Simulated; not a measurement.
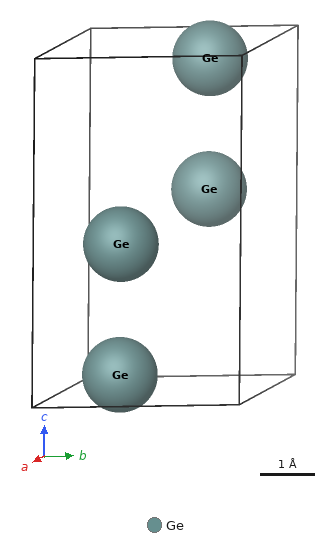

**Figure 1.** The structure (spheres-only view of the cell of the calculation, seen slightly off an axis). An atom can appear more than once, as a periodic image.

Run report: Ge, field-gradient calculation

The run: field-gradient calculation of Ge (4 atoms in the cell). Method and program: DFT, PBEsol, PAW with the program's default frozen-core files, scalar-relativistic, no spin polarisation.

The structure derives from a Materials Project entry. It belongs to a series of runs on one base structure; here: equal xy, yz and zx shear strains of -3 %, PAW files. Figures and captions count atoms from 1; the log counts them from 0 in places.

### Output
```
Engine: dft, x86_64-unknown-linux-gnu
Pseudopotentials: kind: paw
Pseudopotential: Ge, paw, valence charge 14, recommended cutoff 420 eV (normal), Ge.paw
Functional definition: PBEsol
  exchange = pbesol_x
  correlation = pbesol_c
Crystal: 4 atoms, lattice volume = 91.271 Å³
Basis set: ecut = 420 eV, 1775 PW (Γ), exchange–correlation on 54×60×90 points (8 copies of the dense FFT grid, shifted against one another)
Bands: 34, of which v1, the nominal top of the filled ones, is band 28 counted from 1 (27 counted from 0)
Symmetry: 2 space group operations
Space group: P-1 (ITA 2), of the structure as read, at distance tolerance 4.5e-5 Å
k-points: 364 of 726
Non-local potential: Ge, projectors of the file, l = 0: 2, l = 1: 2, l = 2: 3, l = 3: 1
PAW form: soft (Blöchl's): semilocal exchange-correlation on the pseudo side does not see the compensation charge
PAW frozen core: Ge, regenerated for the run's functional, and the local potential with it (the file was generated under x = pbe(κ = 0.804, μ = 0.2195149727645171), c = pbe(β = 0.06672455060314922))
PAW one-centre angular grid: Ge, 590 points (default); XC on 64 Gauss nodes
Initial density: superposition of atomic densities (neutral atoms: chi_scale 0, normalization atom), corrected by the library's trained network
Initial wavefunctions: pseudopotential atomic-orbital guess
Functional: x = pbesol(κ = 0.804, μ = 0.12345679012345678), c = pbesol(β = 0.046)
SCF iter   1: F=—  HF=-17013.883824 eV  |F-HF|=—  |Δ(HF+E_count)|=         —  Δρ=2.24e-3  dr2=5.34e-3  ethr=1.77e-3  ⟨swp⟩=6.1  Hψ=48119  notcnv=0  defer=3
preconditioner: auto → Kerker (q_TF=auto, 2.515 Å⁻¹)  [metal: Δε(μ)=0.023 eV  Ē_g=22.477 eV  σ=0.050 eV  W_gap=0.11  n_scr=22 (ndim 8)  ℏωp=29.1 eV  f_vac=0.071  D(μ)=0.18/eV (n_scr^D=0)]
SCF iter   2: F=—  HF=-17013.880520 eV  |F-HF|=—  |Δ(HF+E_count)|=   3.30e-3  Δρ=1.62e-3  dr2=2.92e-3  ethr=9.54e-6  ⟨swp⟩=1.8  Hψ=23361  notcnv=0  defer=4
SCF iter   3: F=—  HF=-17013.880608 eV  |F-HF|=—  |Δ(HF+E_count)|=   8.81e-5  Δρ=9.86e-4  dr2=3.97e-4  ethr=5.22e-6  ⟨swp⟩=2.0  Hψ=22232  notcnv=0  defer=4
SCF iter   4: F=—  HF=-17013.880127 eV  |F-HF|=—  |Δ(HF+E_count)|=   4.81e-4  Δρ=2.70e-4  dr2=1.32e-4  ethr=7.10e-7  ⟨swp⟩=2.0  Hψ=22232  notcnv=0  defer=4
SCF iter   5: F=—  HF=-17013.880155 eV  |F-HF|=—  |Δ(HF+E_count)|=   2.81e-5  Δρ=1.82e-4  dr2=3.03e-5  ethr=2.35e-7  ⟨swp⟩=2.0  Hψ=22208  notcnv=0  defer=4
SCF iter   6: F=—  HF=-17013.880146 eV  |F-HF|=—  |Δ(HF+E_count)|=   8.77e-6  Δρ=4.21e-5  dr2=2.09e-6  ethr=5.40e-8  ⟨swp⟩=2.0  Hψ=14972  notcnv=0  defer=4
SCF iter   7: F=—  HF=-17013.880148 eV  |F-HF|=—  |Δ(HF+E_count)|=   1.79e-6  Δρ=1.72e-5  dr2=2.14e-7  ethr=3.73e-9  ⟨swp⟩=2.0  Hψ=22260  notcnv=0  defer=4
SCF iter   8: F=-17013.880148 eV  HF=-17013.880148 eV  |F-HF|=2.53e-8  |Δ(HF+E_count)|=   1.40e-9  Δρ=5.16e-6  dr2=1.71e-8  ethr=1.79e-10  ⟨swp⟩=10.5  Hψ=89928  notcnv=0
SCF 1 converged in 8 iterations: F = -17013.880148 eV  dr2 = 1.71e-8
  greatest PAW one-centre occupation: 0.998 electrons in one spin orbital (limit 2), on the Ge atom at site 2 (counted from 0), in its partial waves of l = 2
```

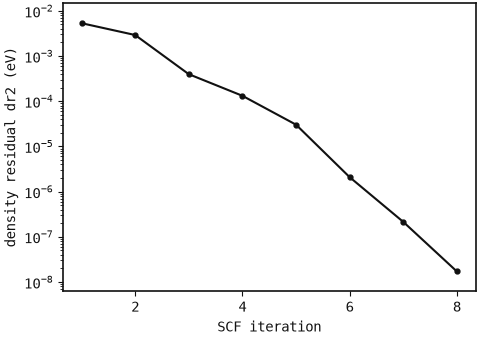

**Figure 2.** Convergence of the self-consistent field: density residual dr2 against the SCF iteration. The residual falls at every step.

```
SCF converged after 8 iterations
Free energy (F): -17013.880148 eV
Harris-Foulkes:  -17013.880148 eV  (|F-HF|=2.53e-8)
Internal energy: -17013.878599 eV  (E = F + TS)
E sigma→0 (E₀):  -17013.879374 eV
Entropy (-TS):   -0.001549 eV (-0.387 meV/atom)
Fermi energy:    8.405131 eV
--- Per-component energies (eV) ---
  E_band       = -610.229051
  E_kinetic    = 446.092491
  E_local      = -9925.524520  (includes V_loc(G=0)·N_el)
  E_nonlocal   = 1680.656948
  E_hartree    = 4350.380583
  E_xc         = -299.785598
  E_vxc        = -258.819197  (∫ρ·V_xc dr)
  E_paw        = -7916.588899  (= ΣΔE_a)
  E_vpaw       = -1253.409216  (= ΣTr[D̂ρ^β])
  E_aug_tail   = 0.001276  (compensation charges beyond the density's cutoff)
  E_ewald      = -5352.782625
  E_core_change = 3.671745  (= ΣΔE_core)
  E_smearing   = -0.001549  (= −TS)
  E_closure    = 0.000000  (closes the sum)
  Σ components = -17013.880148   (vs F -17013.880148, Δ=0.00e0)
--- Forces (eV/Å), atoms counted from 1 ---
  atom   1  Ge    -0.05405491     0.17223542     0.00693967
  atom   2  Ge     0.42634778     0.19654534     0.02737380
  atom   3  Ge    -0.42634778    -0.19654534    -0.02737380
  atom   4  Ge     0.05405491    -0.17223542    -0.00693967
  max |Σ_I F_I| component: 8.67e-19 eV/Å
--- Stress (GPa, compression-positive) ---
        0.199518       2.047524       1.451073
        2.047524       0.164675       1.448499
        1.451072       1.448499      -0.066744
  P = ⅓ Tr σ = 0.0991 GPa (0.991 kbar)
--- PAW observables at the nuclei: V_zz in 10²¹ V/m², potentials from the cell's mean, atoms counted from 1 ---
  atom   1  Ge V_zz =    -1.143642   η = 0.7636   by run symmetry: allowed
            electrostatic potential = -4321.249848 V   contact ρ = 209849.238296 e/Å³
  atom   2  Ge V_zz =    -2.463493   η = 0.2308   by run symmetry: allowed
            electrostatic potential = -4321.250249 V   contact ρ = 209849.247286 e/Å³
  atom   3  Ge V_zz =    -2.463493   η = 0.2308   by run symmetry: allowed
            electrostatic potential = -4321.250249 V   contact ρ = 209849.247286 e/Å³
  atom   4  Ge V_zz =    -1.143642   η = 0.7636   by run symmetry: allowed
            electrostatic potential = -4321.249848 V   contact ρ = 209849.238296 e/Å³
--- Band table (eV; the first three rows and the last of 364) ---
  k-point 0: bands = ["-16.5173", "-16.4966", "-16.4801", "-16.4579", "-16.4530", "-16.4529", "-16.4405", "-16.4376", "-16.3913", "-16.3847", "-16.2671", "-16.2587", "-16.2500", "-16.2417", "-16.2409", "-16.2131", "-16.2111", "-16.2086", "-16.1910", "-16.1712", "-4.4133", "-2.3636", "0.7534", "6.8399", "6.9613", "8.1928", "8.2239", "8.3087", "8.4651", "8.6077", "10.4946", "10.7889", "11.1009", "12.7760"]
  k-point 1: bands = ["-16.5158", "-16.4953", "-16.4818", "-16.4586", "-16.4582", "-16.4528", "-16.4349", "-16.4333", "-16.3943", "-16.3885", "-16.2643", "-16.2568", "-16.2495", "-16.2419", "-16.2412", "-16.2210", "-16.2082", "-16.2033", "-16.1924", "-16.1729", "-4.3295", "-2.6304", "1.1894", "6.6687", "6.9178", "7.0351", "8.2725", "8.3255", "8.3954", "9.4860", "10.6711", "10.9380", "11.2320", "12.5851"]
  k-point 2: bands = ["-16.5119", "-16.4941", "-16.4833", "-16.4678", "-16.4573", "-16.4535", "-16.4250", "-16.4234", "-16.4023", "-16.3982", "-16.2579", "-16.2524", "-16.2476", "-16.2445", "-16.2409", "-16.2300", "-16.2063", "-16.1976", "-16.1934", "-16.1777", "-4.0814", "-3.1636", "2.2254", "5.0748", "7.1209", "7.2334", "7.9049", "8.0073", "8.5888", "9.4848", "11.0775", "11.3334", "12.1336", "12.3266"]
  k-point 363: bands = ["-16.5234", "-16.5107", "-16.5010", "-16.4862", "-16.4464", "-16.4112", "-16.3875", "-16.3779", "-16.3565", "-16.3358", "-16.3143", "-16.3121", "-16.3028", "-16.2752", "-16.2589", "-16.2428", "-16.1928", "-16.1780", "-16.1698", "-16.1597", "-2.6008", "-0.8603", "-0.0711", "1.8638", "3.9910", "4.9560", "6.2371", "6.2951", "9.3975", "9.9015", "11.5028", "11.8466", "12.8589", "13.7334"]
```

### File rho_z.tsv
```
# z_ang	rho[e/angstrom^3]
# format = dft-planar-average/11
# lattice	3.997585843	-0.059963788	-0.059963788
# lattice	-2.050723085	3.491992788	-0.021948270
# lattice	-0.098990669	-0.098990669	6.599377950
# sites	4
# site	32	1.975256230	1.117795101	0.367817174
# site	32	-0.090342081	2.252285291	3.680177988
# site	32	1.938214169	1.080753040	2.837287904
# site	32	-0.127384142	2.215243230	6.149648719
0.000000	7.828656e-1
0.146686	9.623857e-1
0.293372	1.335828e0
0.440058	1.455860e0
0.586743	1.109986e0
0.733429	6.371475e-1
0.880115	3.418066e-1
1.026801	2.102680e-1
1.173487	1.516703e-1
1.320173	1.224858e-1
1.466858	1.074655e-1
1.613544	1.014280e-1
1.760230	1.033887e-1
1.906916	1.137159e-1
2.053602	1.346000e-1
2.200288	1.756697e-1
2.346973	2.620207e-1
2.493659	4.631161e-1
2.640345	8.617705e-1
2.787031	1.328394e0
2.933717	1.455246e0
3.080403	1.149265e0
3.227088	8.300852e-1
3.373774	8.300852e-1
3.520460	1.149265e0
3.667146	1.455246e0
3.813832	1.328394e0
3.960518	8.617705e-1
4.107203	4.631161e-1
4.253889	2.620207e-1
4.400575	1.756697e-1
4.547261	1.346000e-1
4.693947	1.137159e-1
4.840633	1.033887e-1
4.987318	1.014280e-1
5.134004	1.074655e-1
5.280690	1.224858e-1
5.427376	1.516703e-1
5.574062	2.102680e-1
5.720748	3.418066e-1
5.867433	6.371475e-1
6.014119	1.109986e0
6.160805	1.455860e0
6.307491	1.335828e0
6.454177	9.623857e-1
```

### File v_z.tsv
```
# z_ang	v_es[eV]	v_tot[eV]
# format = dft-planar-average/11
# xc	pbesol
# density_cutoff_ev	1680
# datasets	Ge=:simpson_from_first_knot:soft:shift=-1170623
# lattice	3.997585843	-0.059963788	-0.059963788
# lattice	-2.050723085	3.491992788	-0.021948270
# lattice	-0.098990669	-0.098990669	6.599377950
# sites	4
# site	32	1.975256230	1.117795101	0.367817174
# site	32	-0.090342081	2.252285291	3.680177988
# site	32	1.938214169	1.080753040	2.837287904
# site	32	-0.127384142	2.215243230	6.149648719
0.000000	-1.399406e0	-1.321796e1
0.146686	-1.163336e0	-1.288673e1
0.293372	-4.321477e-1	-1.191180e1
0.440058	6.989898e-1	-1.040576e1
0.586743	1.947862e0	-8.642839e0
0.733429	3.268349e0	-6.689010e0
0.880115	4.729651e0	-4.504141e0
1.026801	6.303935e0	-2.206815e0
1.173487	7.904740e0	-5.197187e-3
1.320173	9.243417e0	1.771448e0
1.466858	1.003087e1	2.790418e0
1.613544	1.032989e1	3.141565e0
1.760230	1.023204e1	3.031080e0
1.906916	9.708608e0	2.380969e0
2.053602	8.631929e0	9.645621e-1
2.200288	7.113164e0	-1.075990e0
2.346973	5.505792e0	-3.355742e0
2.493659	3.982782e0	-5.619029e0
2.640345	2.593292e0	-7.692834e0
2.787031	1.321553e0	-9.541179e0
2.933717	1.033993e-1	-1.120513e1
3.080403	-8.579408e-1	-1.247367e1
3.227088	-1.338407e0	-1.313066e1
3.373774	-1.338407e0	-1.313066e1
3.520460	-8.579408e-1	-1.247367e1
3.667146	1.033993e-1	-1.120513e1
3.813832	1.321553e0	-9.541179e0
3.960518	2.593292e0	-7.692834e0
4.107203	3.982782e0	-5.619029e0
4.253889	5.505792e0	-3.355742e0
4.400575	7.113164e0	-1.075990e0
4.547261	8.631929e0	9.645621e-1
4.693947	9.708608e0	2.380969e0
4.840633	1.023204e1	3.031080e0
4.987318	1.032989e1	3.141565e0
5.134004	1.003087e1	2.790418e0
5.280690	9.243417e0	1.771448e0
5.427376	7.904740e0	-5.197187e-3
5.574062	6.303935e0	-2.206815e0
5.720748	4.729651e0	-4.504141e0
5.867433	3.268349e0	-6.689010e0
6.014119	1.947862e0	-8.642839e0
6.160805	6.989898e-1	-1.040576e1
6.307491	-4.321477e-1	-1.191180e1
6.454177	-1.163336e0	-1.288673e1
```

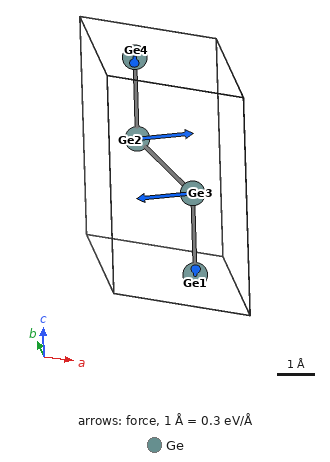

**Figure 3.** Forces on the atoms as blue arrows (ball-and-stick view of the cell of the calculation, seen at an oblique angle; atoms are numbered from 1 in the order of the input). The largest act on Ge2, Ge3 (0.47 eV/Å); Ge1, Ge4 (0.18 eV/Å). The geometry is not a stationary point of this energy.

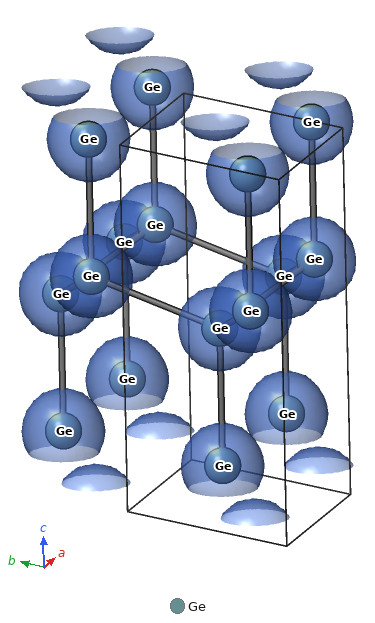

**Figure 4.** Isosurface of the valence pseudo-density at 1 e/Å³ (blue), seen at an oblique angle. Sticks mark near contacts. The outline is the cell set on symmetry axes. At this value the density breaks into separate islands; it holds about 70 % of the electrons treated as valence (semicore included). It is pinched off along the Ge–Ge (2.39 Å) and Ge–Ge (2.46 Å) contacts. On the grid the lowest density along these lines, outside the cores, is 0.55 e/Å³ (Ge–Ge, 2.39 Å) and 0.5 e/Å³ (Ge–Ge, 2.46 Å). The plotted fields are those of the smooth pseudo-waves, so they aren't physical inside the PAW spheres.

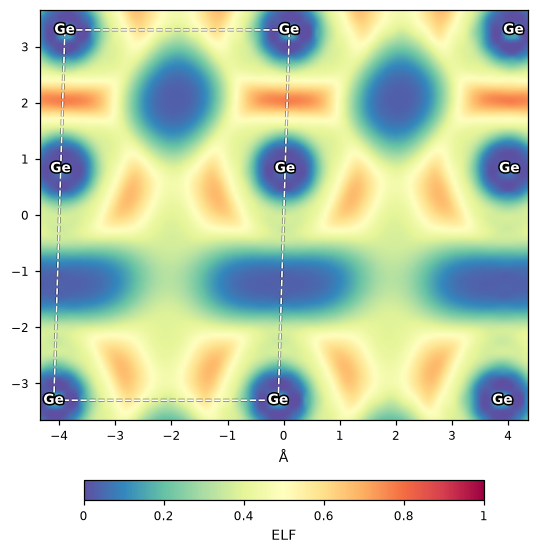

**Figure 5.** Electron localisation function on the (100) plane of the conventional cell.

This output came from the following input.

### Input file
```yaml
crystal:
  lattice:
    - [3.9975858431, -0.0599637876, -0.0599637876]
    - [-2.050723085, 3.4919927878, -0.0219482696]
    - [-0.0989906692, -0.0989906692, 6.59937795]
  atoms:
    - { symbol: Ge, position: [0.6666666667, 0.3333333333, 0.06290125] }
    - { symbol: Ge, position: [0.3333333333, 0.6666666667, 0.56290125] }
    - { symbol: Ge, position: [0.6666666667, 0.3333333333, 0.43709875] }
    - { symbol: Ge, position: [0.3333333333, 0.6666666667, 0.93709875] }
kpoints:
  mp_grid: { grid: [11, 11, 6] }
scf:
  occupations: { method: fermi_dirac, width: 0.05 }
hamiltonian:
  xc: pbesol
  pseudopotentials: { kind: paw }
output:
  forces: true
  stress: true
  eigenvalues: true
  efg: { contact_densities: true }
  write_density: true
  write_potential: true
  elf: true
  volumetric_format: npy
```

Launched with:
```bash
dft run input.yaml --threads 1 --pin off --max-ram 6144MiB --backend cpu --events-out ev --progress --plain --runs-dir out
```

### Key numbers

| quantity | value |
| --- | --- |
| outcome | converged |
| space group (tolerance 0.01 Å) | P-1 (2) |
| electrons treated | 56 |
| free energy | −17013.8801 eV |
| Fermi energy | 8.405 eV |
| pressure | 0.10 GPa |
| field gradient V_zz (10²¹ V/m²) | Ge −1.14, Ge −2.46, Ge −2.46, Ge −1.14 |
| largest force (length of the vector) | 0.470 eV/Å |
| hardware | 1 thread of Intel Xeon @ 2.50GHz (Skylake/Cascade Lake), 32 GiB of memory available, shared host |
| wall time | 72 s |
| peak memory | 0.98 GiB |
